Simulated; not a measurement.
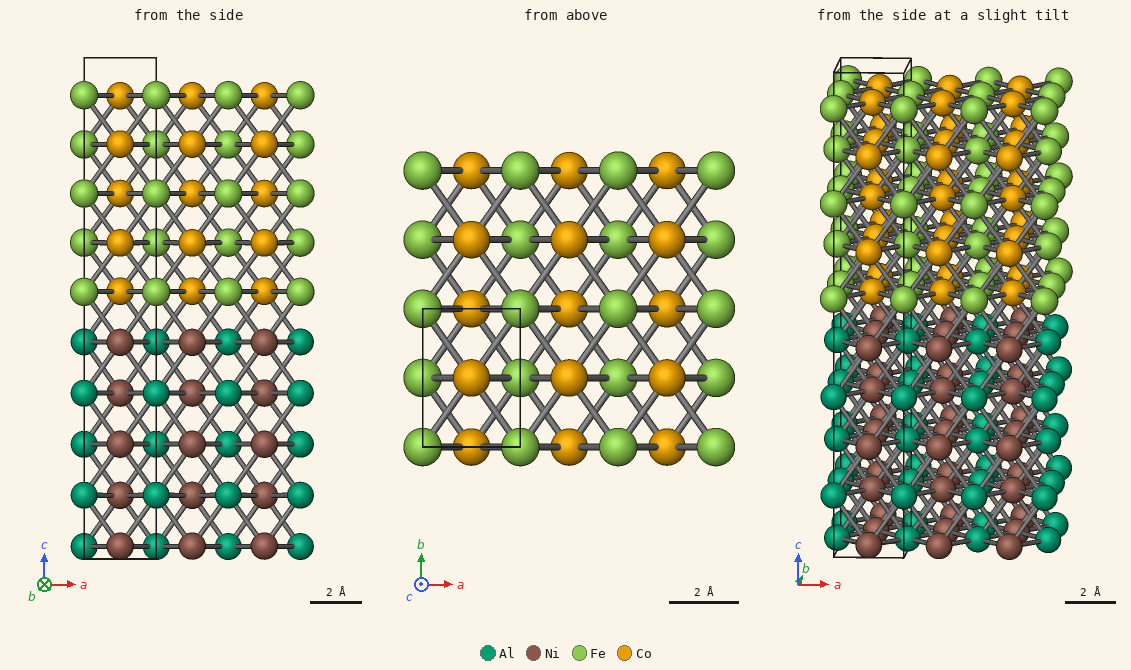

A ball-and-stick picture of a periodic stack of two materials, seen from the side, from above and from the side at a slight tilt; the box is the simulation cell in a reduced setting, and 3×2 cells are drawn in the plane (a layer on the cell's face shows at both ends).

Which crystals and which planes make up the interface?

AlNi (1 1 0) (Pm-3m, 10 atoms) and FeCo (1 1 0) (Pm-3m, 10 atoms).

Give the in-plane cell and the period of the stack.

The in-plane vectors are 2.86 and 4.05 Å long, those of AlNi, to which FeCo is strained; the stack repeats after 19.9 Å.

The atoms and the stacking vector were relaxed with DFT PBEsol, scalar-relativistic, plane waves, PAW, the in-plane cell held. The two parents, named as they started, are listed structures, not always the stable forms, and thin layers can change their stacking on relaxation.

The PBEsol cell relaxation behind this (20 atoms in its input) took 11 min of wall time on 4 threads of Intel Xeon Platinum 8259CL (Skylake/Cascade Lake), with a peak memory of 4.1 GiB. The host was shared, so the time is rough. The program was a development build.
